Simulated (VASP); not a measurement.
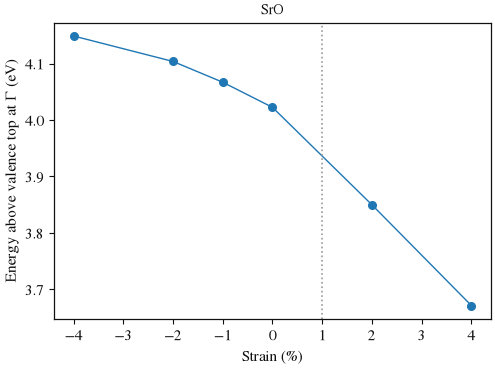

Lowest conduction level at Γ, counted from the valence-band top at Γ. One run is left out (dotted line).

System: rocksalt SrO, space group Fm-3m, 2 atoms in the primitive cell; unstrained, cubic a = 5.133 Å. The cell is strained along z by the value listed, with the other lengths fixed. The atoms keep their fractional positions. Level of theory: PBE, VASP PAW PBE potentials, release 64 (Sr_sv, O), no spin polarisation, no spin-orbit coupling, 9×9×9 k mesh, 520 eV cutoff, Fermi-Dirac smearing of 0.05 eV; code VASP.

| strain | Γ (eV) | gap on the mesh (eV) |
| --- | --- | --- |
| −4 % | 4.15 | 3.07 |
| −2 % | 4.10 | 3.20 |
| −1 % | 4.07 | 3.26 |
| 0 % | 4.02 | 3.32 |
| +2 % | 3.85 | 3.29 |
| +4 % | 3.67 | 3.26 |

Q: Fill in the row for +1 %.

A: A fit through the other points gives 3.94 eV at Γ (a parabola). The run itself gives 3.94 eV, within 0.01 eV of the estimate.

The smallest gap over all k points computed is 3.07, 3.20, 3.26, 3.32, 3.30, 3.29 and 3.26 eV in turn; it lies up to 1.08 eV under the lowest value plotted. The strain splits the threefold valence top at Γ, and levels count from its highest part. LDA, GGA and most meta-GGA functionals understate gaps. A mesh with an odd division misses points of the zone boundary, where a smaller gap can lie.

Time and hardware: 7 timed runs behind this (PBE single point; inputs of 2 atoms) took 16 to 34 s of wall time each (median 32 s), on one MPI rank of Intel Xeon Platinum 8488C (Sapphire Rapids). Launch command: `mpirun -np 1 vasp_std > vasp.out`. The hosts were shared with other jobs, which can slow a run.
